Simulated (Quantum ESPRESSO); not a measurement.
## SiO₂: single-point calculation (part 1 of 3)

System: SiO₂ (P1, 12 atoms in the cell).
Method: Kohn-Sham DFT of a periodic cell, PBE, SSSP 1.3 efficiency PBE, no spin polarisation (Quantum ESPRESSO 7.5).

The structure derives from a Materials Project entry.

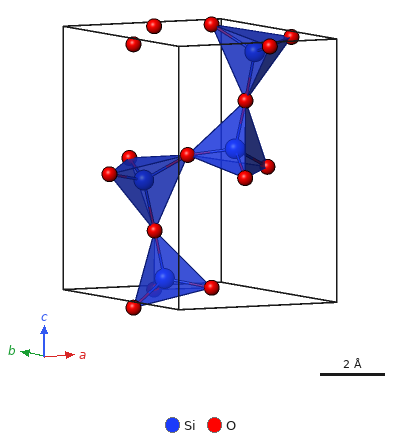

Fig. 1: The structure (polyhedral view of the cell of the calculation, set on other vectors, seen at an oblique angle; polyhedra are completed across the faces of the cell).

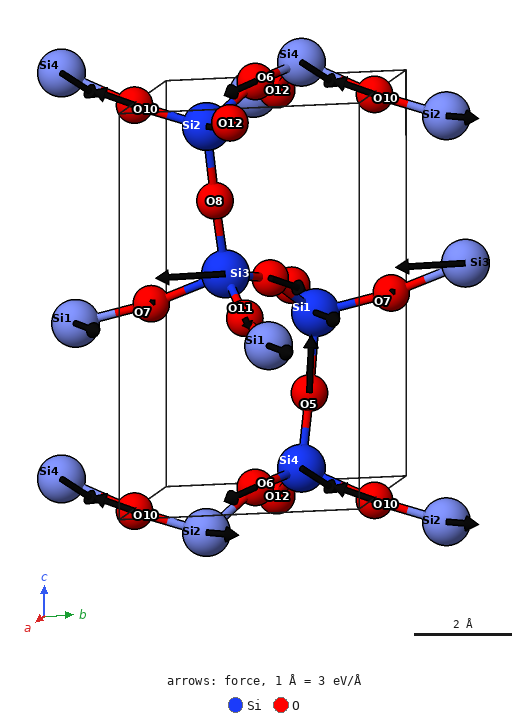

Fig. 2: Forces on the atoms as black arrows (ball-and-stick view of the cell of the calculation, set on other vectors, seen slightly off an axis; neighbours outside the cell are drawn fainter; atoms are numbered from 1 in the order of the input); the smallest are left out. The largest act on Si3 (4.41 eV/Å); O5 (3.66 eV/Å); O9 (3.56 eV/Å); Si4 (3.45 eV/Å), among others. The geometry is not a stationary point of this energy.

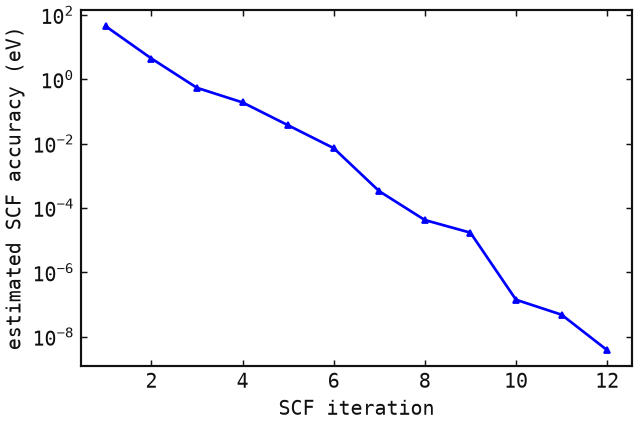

Fig. 3: Convergence of the self-consistent field: estimated SCF accuracy against the iteration. The field takes 12 iterations in all.

These pictures come from the run below.

Input:
```
&CONTROL
  calculation = 'scf'
  prefix = 'pwscf'
  outdir = './tmp'
  pseudo_dir = './pseudo'
  tprnfor = .true.
  tstress = .true.
  disk_io = 'nowf'
/
&SYSTEM
  ibrav = 0
  nat = 12
  ntyp = 2
  ecutwfc = 55
  ecutrho = 440
  nbnd = 43
  occupations = 'smearing'
  smearing = 'fd'
  degauss = 0.00367493
/
&ELECTRONS
  conv_thr = 2.4d-09
  electron_maxstep = 120
  mixing_beta = 0.5
/
ATOMIC_SPECIES
Si    28.0850 Si.pbe-n-rrkjus_psl.1.0.0.UPF
O     15.9990 O.pbe-n-kjpaw_psl.0.1.UPF
CELL_PARAMETERS angstrom
   5.1867970000    0.0000000000    0.0000000000
   0.0000000000    8.4647160000    0.0000000000
  -2.5510560000    0.0000000000    4.5616380000
ATOMIC_POSITIONS crystal
Si     0.7268100000    0.5670240000    0.3237240000
Si     0.2956630000    0.0636260000    0.6942260000
Si     0.3728500000    0.4346530000    0.6296740000
Si     0.6233420000    0.9407380000    0.3622510000
O      0.6681060000    0.7597640000    0.3376320000
O      0.4398840000    0.9690850000    0.5187400000
O      0.5629990000    0.5143440000    0.9762560000
O      0.3332390000    0.2504140000    0.6658060000
O      0.5630400000    0.4643930000    0.4805330000
O      0.4402990000    0.0140550000    0.0219990000
O      0.0653450000    0.5226010000    0.4892300000
O      0.9411480000    0.0300380000    0.5273140000
K_POINTS automatic
6 3 6 0 0 0
```

Run as:
```bash
OMP_NUM_THREADS=1 mpirun -n 2 pw.x -nk 2 -in pw.in > pw.out
```

The program's output:
```
This program is part of the open-source Quantum ESPRESSO suite
     for quantum simulation of materials; please cite
         "P. Giannozzi et al., J. Phys.:Condens. Matter 21 395502 (2009);
         "P. Giannozzi et al., J. Phys.:Condens. Matter 29 465901 (2017);
         "P. Giannozzi et al., J. Chem. Phys. 152 154105 (2020);
          URL
     in publications or presentations arising from this work. More details at

     file O.pbe-n-kjpaw_psl.0.1.UPF: wavefunction(s)  2P renormalized

     K-points division:     npool     =       2
     Subspace diagonalization in iterative solution of the eigenvalue problem:
     a serial algorithm will be used

     G-vector sticks info
     --------------------
     sticks:   dense  smooth     PW     G-vecs:    dense   smooth      PW
     Sum        5495    2745    813               210595    74531   11951

     Using Slab Decomposition

     bravais-lattice index     =            0
     lattice parameter (alat)  =       9.8016  a.u.
     unit-cell volume          =    1351.5405 (a.u.)^3
     number of atoms/cell      =           12
     number of atomic types    =            2
     number of electrons       =        64.00
     number of Kohn-Sham states=           43
     kinetic-energy cutoff     =      55.0000  Ry
     charge density cutoff     =     440.0000  Ry
     scf convergence threshold =      2.4E-09
     mixing beta               =       0.5000
     number of iterations used =            8  plain     mixing
     Exchange-correlation= SLA  PW   PBX  PBC
                           (   1   4   3   4   0   0   0)

     celldm(1)=   9.801626  celldm(2)=   0.000000  celldm(3)=   0.000000
     celldm(4)=   0.000000  celldm(5)=   0.000000  celldm(6)=   0.000000

     crystal axes: (cart. coord. in units of alat)
               a(1) = (   1.000000   0.000000   0.000000 )
               a(2) = (   0.000000   1.631974   0.000000 )
               a(3) = (  -0.491836   0.000000   0.879471 )

     reciprocal axes: (cart. coord. in units 2 pi/alat)
               b(1) = (  1.000000 -0.000000  0.559241 )
               b(2) = (  0.000000  0.612755 -0.000000 )
               b(3) = (  0.000000  0.000000  1.137047 )

     PseudoPot. # 1 for Si read from file:
     Si.pbe-n-rrkjus_psl.1.0.0.UPF
     Pseudo is Ultrasoft + core correction, Zval =  4.0
     Generated using "atomic" code by A. Dal Corso  v.5.1
     Using radial grid of 1141 points,  6 beta functions with:
                l(1) =   0
                l(2) =   0
                l(3) =   1
                l(4) =   1
                l(5) =   2
                l(6) =   2
     Q(r) pseudized with 0 coefficients

     PseudoPot. # 2 for O  read from file:
     O.pbe-n-kjpaw_psl.0.1.UPF
     Pseudo is Projector augmented-wave + core cor, Zval =  6.0
     Generated using "atomic" code by A. Dal Corso  v.5.0.99 svn rev. 10869
     Shape of augmentation charge: BESSEL
     Using radial grid of 1095 points,  4 beta functions with:
                l(1) =   0
                l(2) =   0
                l(3) =   1
                l(4) =   1
     Q(r) pseudized with 0 coefficients

     atomic species   valence    mass     pseudopotential
     Si                4.00    28.08500     Si( 1.00)
     O                 6.00    15.99900     O ( 1.00)

     No symmetry found

   Cartesian axes

     site n.     atom                  positions (alat units)
         1        Si     tau(   1) = (   0.5675907   0.9253682   0.2847059  )
         2        Si     tau(   2) = (  -0.0457827   0.1038360   0.6105517  )
         3        Si     tau(   3) = (   0.0631534   0.7093422   0.5537801  )
         4        Si     tau(   4) = (   0.4451737   1.5352596   0.3185893  )
         5        O      tau(   5) = (   0.5020463   1.2399148   0.2969376  )
         6        O      tau(   6) = (   0.1847487   1.5815212   0.4562168  )
         7        O      tau(   7) = (   0.0828407   0.8393959   0.8585889  )
         8        O      tau(   8) = (   0.0057713   0.4086690   0.5855571  )
         9        O      tau(   9) = (   0.3266963   0.7578771   0.4226149  )
        10        O      tau(  10) = (   0.4294791   0.0229374   0.0193475  )
        11        O      tau(  11) = (  -0.1752762   0.8528711   0.4302636  )
        12        O      tau(  12) = (   0.6817957   0.0490212   0.4637574  )

     number of k points=    56  Fermi-Dirac smearing, width (Ry)=  0.0037
                       cart. coord. in units 2pi/alat
        k(    1) = (   0.0000000   0.0000000   0.0000000), wk =   0.0185185
        k(    2) = (   0.0000000   0.0000000   0.1895078), wk =   0.0370370
        k(    3) = (   0.0000000   0.0000000   0.3790157), wk =   0.0370370
        k(    4) = (   0.0000000   0.0000000  -0.5685235), wk =   0.0185185
        k(    5) = (   0.0000000   0.2042517   0.0000000), wk =   0.0370370
        k(    6) = (   0.0000000   0.2042517   0.1895078), wk =   0.0370370
        k(    7) = (   0.0000000   0.2042517   0.3790157), wk =   0.0370370
        k(    8) = (   0.0000000   0.2042517  -0.5685235), wk =   0.0370370
        k(    9) = (   0.1666667   0.0000000   0.0932069), wk =   0.0370370
        k(   10) = (   0.1666667   0.0000000   0.2827147), wk =   0.0370370
        k(   11) = (   0.1666667   0.0000000   0.4722226), wk =   0.0370370
        k(   12) = (   0.1666667   0.0000000  -0.4753167), wk =   0.0370370
        k(   13) = (   0.1666667   0.0000000  -0.2858088), wk =   0.0370370
        k(   14) = (   0.1666667   0.0000000  -0.0963010), wk =   0.0370370
        k(   15) = (   0.1666667   0.2042517   0.0932069), wk =   0.0370370
        k(   16) = (   0.1666667   0.2042517   0.2827147), wk =   0.0370370
        k(   17) = (   0.1666667   0.2042517   0.4722226), wk =   0.0370370
        k(   18) = (   0.1666667   0.2042517  -0.4753167), wk =   0.0370370
        k(   19) = (   0.1666667   0.2042517  -0.2858088), wk =   0.0370370
        k(   20) = (   0.1666667   0.2042517  -0.0963010), wk =   0.0370370
        k(   21) = (   0.3333333   0.0000000   0.1864137), wk =   0.0370370
        k(   22) = (   0.3333333   0.0000000   0.3759216), wk =   0.0370370
        k(   23) = (   0.3333333   0.0000000   0.5654294), wk =   0.0370370
        k(   24) = (   0.3333333   0.0000000  -0.3821098), wk =   0.0370370
        k(   25) = (   0.3333333   0.0000000  -0.1926019), wk =   0.0370370
        k(   26) = (   0.3333333   0.0000000  -0.0030941), wk =   0.0370370
        k(   27) = (   0.3333333   0.2042517   0.1864137), wk =   0.0370370
        k(   28) = (   0.3333333   0.2042517   0.3759216), wk =   0.0370370
        k(   29) = (   0.3333333   0.2042517   0.5654294), wk =   0.0370370
        k(   30) = (   0.3333333   0.2042517  -0.3821098), wk =   0.0370370
        k(   31) = (   0.3333333   0.2042517  -0.1926019), wk =   0.0370370
        k(   32) = (   0.3333333   0.2042517  -0.0030941), wk =   0.0370370
        k(   33) = (  -0.5000000   0.0000000  -0.2796206), wk =   0.0185185
        k(   34) = (  -0.5000000   0.0000000  -0.0901128), wk =   0.0370370
        k(   35) = (  -0.5000000   0.0000000   0.0993951), wk =   0.0370370
        k(   36) = (  -0.5000000   0.0000000  -0.8481441), wk =   0.0185185
        k(   37) = (  -0.5000000   0.2042517  -0.2796206), wk =   0.0370370
        k(   38) = (  -0.5000000   0.2042517  -0.0901128), wk =   0.0370370
        k(   39) = (  -0.5000000   0.2042517   0.0993951), wk =   0.0370370
        k(   40) = (  -0.5000000   0.2042517  -0.8481441), wk =   0.0370370
        k(   41) = (   0.0000000   0.2042517  -0.1895078), wk =   0.0370370
        k(   42) = (   0.0000000   0.2042517  -0.3790157), wk =   0.0370370
        k(   43) = (  -0.1666667   0.2042517  -0.0932069), wk =   0.0370370
        k(   44) = (  -0.1666667   0.2042517  -0.2827147), wk =   0.0370370
        k(   45) = (  -0.1666667   0.2042517  -0.4722226), wk =   0.0370370
        k(   46) = (  -0.1666667   0.2042517   0.4753167), wk =   0.0370370
        k(   47) = (  -0.1666667   0.2042517   0.2858088), wk =   0.0370370
        k(   48) = (  -0.1666667   0.2042517   0.0963010), wk =   0.0370370
        k(   49) = (  -0.3333333   0.2042517  -0.1864137), wk =   0.0370370
        k(   50) = (  -0.3333333   0.2042517  -0.3759216), wk =   0.0370370
        k(   51) = (  -0.3333333   0.2042517  -0.5654294), wk =   0.0370370
        k(   52) = (  -0.3333333   0.2042517   0.3821098), wk =   0.0370370
        k(   53) = (  -0.3333333   0.2042517   0.1926019), wk =   0.0370370
        k(   54) = (  -0.3333333   0.2042517   0.0030941), wk =   0.0370370
        k(   55) = (   0.5000000   0.2042517   0.0901128), wk =   0.0370370
        k(   56) = (   0.5000000   0.2042517  -0.0993951), wk =   0.0370370

     Dense  grid:   210595 G-vectors     FFT dimensions: (  72, 108,  72)

     Smooth grid:    74531 G-vectors     FFT dimensions: (  48,  75,  48)

     Initial potential from superposition of free atoms

     starting charge      63.9978, renormalised to      64.0000
     Starting wfcs are   48 randomized atomic wfcs
     Checking if some PAW data can be deallocated...

     Self-consistent Calculation

     iteration #  1     ecut=    55.00 Ry     beta= 0.50
     Davidson diagonalization with overlap
     ethr =  1.00E-02,  avg # of iterations =  4.0

     total energy              =    -379.21017859 Ry
     estimated scf accuracy    <       3.26673321 Ry

     iteration #  2     ecut=    55.00 Ry     beta= 0.50
     Davidson diagonalization with overlap
     ethr =  5.10E-03,  avg # of iterations =  2.0

     total energy              =    -380.22738620 Ry
     estimated scf accuracy    <       0.32000237 Ry

     iteration #  3     ecut=    55.00 Ry     beta= 0.50
     Davidson diagonalization with overlap
     ethr =  5.00E-04,  avg # of iterations =  7.0

     total energy              =    -380.24882592 Ry
     estimated scf accuracy    <       0.03943272 Ry

     iteration #  4     ecut=    55.00 Ry     beta= 0.50
     Davidson diagonalization with overlap
     ethr =  6.16E-05,  avg # of iterations =  7.1

     total energy              =    -380.25718853 Ry
     estimated scf accuracy    <       0.01416450 Ry

     iteration #  5     ecut=    55.00 Ry     beta= 0.50
     Davidson diagonalization with overlap
     ethr =  2.21E-05,  avg # of iterations =  4.1

     total energy              =    -380.25730877 Ry
     estimated scf accuracy    <       0.00273661 Ry

     iteration #  6     ecut=    55.00 Ry     beta= 0.50
     Davidson diagonalization with overlap
     ethr =  4.28E-06,  avg # of iterations =  5.7

     total energy              =    -380.25731701 Ry
     estimated scf accuracy    <       0.00052684 Ry

     iteration #  7     ecut=    55.00 Ry     beta= 0.50
     Davidson diagonalization with overlap
     ethr =  8.23E-07,  avg # of iterations =  3.0

     total energy              =    -380.25741824 Ry
     estimated scf accuracy    <       0.00002458 Ry

     iteration #  8     ecut=    55.00 Ry     beta= 0.50
     Davidson diagonalization with overlap
     ethr =  3.84E-08,  avg # of iterations =  2.9

     total energy              =    -380.25742793 Ry
     estimated scf accuracy    <       0.00000311 Ry

     iteration #  9     ecut=    55.00 Ry     beta= 0.50
     Davidson diagonalization with overlap
     ethr =  4.85E-09,  avg # of iterations =  2.1

     total energy              =    -380.25742802 Ry
     estimated scf accuracy    <       0.00000123 Ry

     iteration # 10     ecut=    55.00 Ry     beta= 0.50
     Davidson diagonalization with overlap
     ethr =  1.92E-09,  avg # of iterations =  2.0

     total energy              =    -380.25742825 Ry
     estimated scf accuracy    <       0.00000001 Ry

     iteration # 11     ecut=    55.00 Ry     beta= 0.50
     Davidson diagonalization with overlap
     ethr =  1.78E-11,  avg # of iterations =  3.7

     total energy              =    -380.25742826 Ry
     estimated scf accuracy    <          3.5E-09 Ry

     iteration # 12     ecut=    55.00 Ry     beta= 0.50
     Davidson diagonalization with overlap
     ethr =  5.48E-12,  avg # of iterations =  2.0

     End of self-consistent calculation

          k = 0.0000 0.0000 0.0000 (  9331 PWs)   bands (ev):
```

Cost: a run of the PBE single point behind this (12 atoms in its input) took 4.5 min (wall time) on 2 MPI ranks of Arm Neoverse V2. The host was shared with other jobs, which can slow a run.
